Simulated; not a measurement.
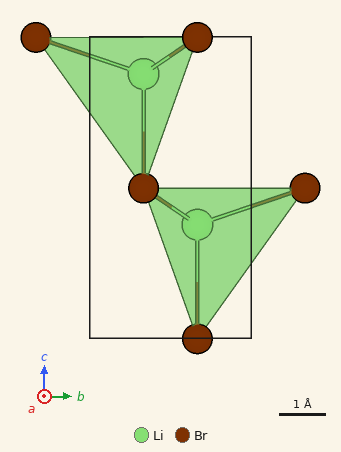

A crystal of LiBr (built on the database structure type), before the relaxation. The picture is a polyhedral view of the cell of the calculation, seen along the a axis.

These are results of an electronic-structure code, DFT, PBEsol, plane waves, PAW, not measurements.

The input:
```yaml
crystal:
  lattice:
    - [4.1398709784, 0.0, 0.0]
    - [-2.0699354892, 3.5852334357, 0.0]
    - [0.0, 0.0, 6.69329149]
  atoms:
    - { symbol: Li, position: [0.66666667, 0.33333333, 0.87687524] }
    - { symbol: Li, position: [0.33333333, 0.66666667, 0.37687524] }
    - { symbol: Br, position: [0.66666667, 0.33333333, 0.49812276] }
    - { symbol: Br, position: [0.33333333, 0.66666667, 0.99812276] }
kpoints:
  mp_grid: { grid: [6, 6, 4] }
hamiltonian:
  xc: pbesol
scf:
  occupations: { method: fermi_dirac, width: 0.03 }
relax:
  f_tol: 0.01
  cell: {}
  max_steps: 120
output:
  write_density: true
  write_potential: true
  elf: true
  volumetric_format: npy
```

Launched with:
```bash
dft run input.yaml --threads 2 --pin off --max-ram 20275MiB --backend cpu --events-out ev --progress --plain --runs-dir out
```

Where does the relaxation end?

The largest moves relative to the cell, 0.006 Å, are those of Li1, Li2, Br3 and Br4. Br4 goes along −c. Largest moves by element: Br 0.006 Å, Li 0.006 Å. Cell: a = b 4.140 → 4.133 Å (−0.2 %), c 6.693 → 6.622 Å (−1.1 %). Volume −1.4 %. Some distances before and after: Li1–Br3 2.535 → 2.520 Å, Li1–Br4 2.524 → 2.514 Å. The space group stays P6_3mc (No. 186). Over 3 accepted moves (4 points after the start) the energy falls by 1.5 meV per cell of the calculation. The largest force component goes from 0.0024 to 0.00028 eV/Å. The pressure goes from −0.27 to 0.02 GPa. At 1 point the geometry stayed and the basis and grid were re-selected for the new cell (energy shift of 0.1 meV per cell of the calculation at most each time).

After the run, drawn alike:

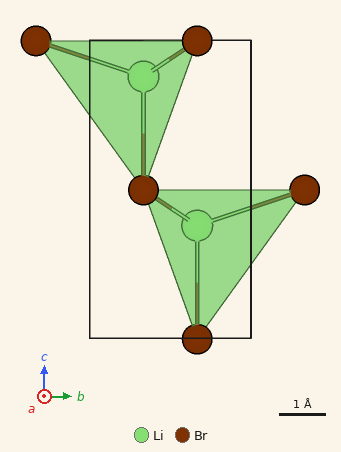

The PBEsol relaxation behind this (4 atoms in its input) took 4.2 s of wall time on 2 threads of AMD EPYC 7R13 (Zen 3), with a peak memory of 0.58 GiB. The host was shared, and the program was a development build.
